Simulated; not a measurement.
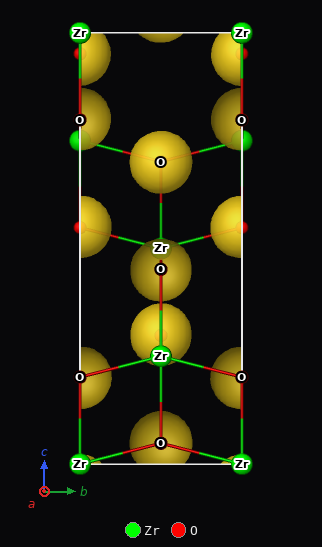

The picture shows: ZrO2. Density of the Kohn–Sham states from −16.6 to −14.8 eV about the valence-band maximum (a separate group of bands (semicore or deep states)), scaled to one electron a cell: yellow surface at 0.03 1/Å³, in the conventional cell seen along the a axis.

Space group I4_1/amd; the calculation finds a residual pressure of about 3 GPa at this fixed cell. This isn't the usual form at ambient conditions. The cell comes from a database of computed structures, not from a measurement.

The calculation used DFT PBE, scalar-relativistic, plane waves, PAW.

In a PAW calculation such maps are meaningful between the atoms, not at the nuclei.

The calculation's input:

```
crystal:
  lattice:
    - [0.0, -4.0152043728, 0.0]
    - [4.0152043728, 0.0, 0.0]
    - [-2.0076021864, 2.0076021864, 5.3458867283]
  atoms:
    - { symbol: Zr, position: [0.0, 0.0, 0.0] }
    - { symbol: Zr, position: [0.75, 0.25, 0.5] }
    - { symbol: O, position: [0.79839247, 0.79839247, 0.59678494] }
    - { symbol: O, position: [0.20160753, 0.20160753, 0.40321506] }
    - { symbol: O, position: [0.95160753, 0.45160753, 0.90321506] }
    - { symbol: O, position: [0.54839247, 0.04839247, 0.09678494] }
basis:
  ecutwfc: 500
  fft_grid_basis: typed
kpoints:
  mp_grid: { grid: [8, 8, 8] }
hamiltonian:
  xc: pbe
scf:
  occupations: { method: gaussian, width: 0.05 }
  n_extra_bands: 6
output:
  forces: true
  stress: false
  eigenvalues: true
  bader: false
  write_density: false
  volumetric_format: npy
  band_densities:
    - { e_range: [-2.57, -1.96] }
    - { e_range: [1.96, 2.57] }
    - { e_range: [-5.88, -4.57] }
    - { e_range: [-4.57, -3.27] }
    - { e_range: [-5.89, -1.94] }
    - { e_range: [-18.56, -16.82] }
    - { e_range: [-27.6, -26.74] }
  dos:
    e_range: [-30, 8]
    de: 0.02
    method: { smearing: { sigma: 0.03, scheme: gaussian } }
    projected: { site_lists: { O: [O], Zr: [Zr] } }
checkpoint:
  read: start.run
  write: ck
  compress: false
  write_wavefunctions: false
  write_every: 100000
```

Launched as:

```sh
dft run input.yaml --threads 2 --pin off --max-ram 4096MiB --backend cpu --events-out ev --progress --plain --runs-dir out
```

The picture shows the conventional cell (a = 4.02 Å, b = 4.02 Å, c = 10.69 Å, α = 90.00°, β = 90.00°, γ = 90.00°).

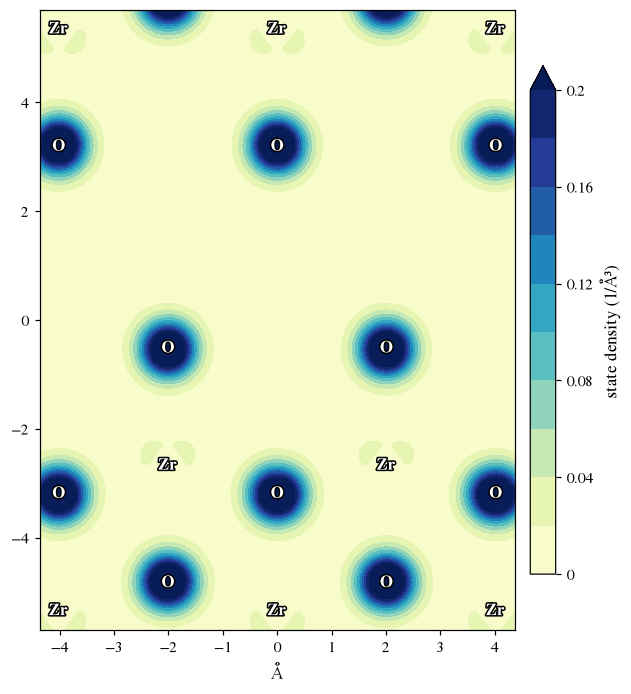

Second picture: a map on the (100) plane of the conventional cell.

What is the character of these states?

Löwdin projections on the PAW files' atomic orbitals give O 2s (80 %) and Zr 4d (10 %).
- In space (atomic cells sized by Bader volumes) the density divides as O about 90 % and Zr about 10 %.
- The group holds 8 electrons when full, in the cell of the calculation (6 atoms).
- Little of the density lies between the atoms' surroundings.

Of two timed runs behind this (inputs of 6 atoms), the shorter took 4.9 s of wall time and the longer 32 s, on 2 threads of Arm Neoverse V1. The hosts were shared, and the program was a development build.
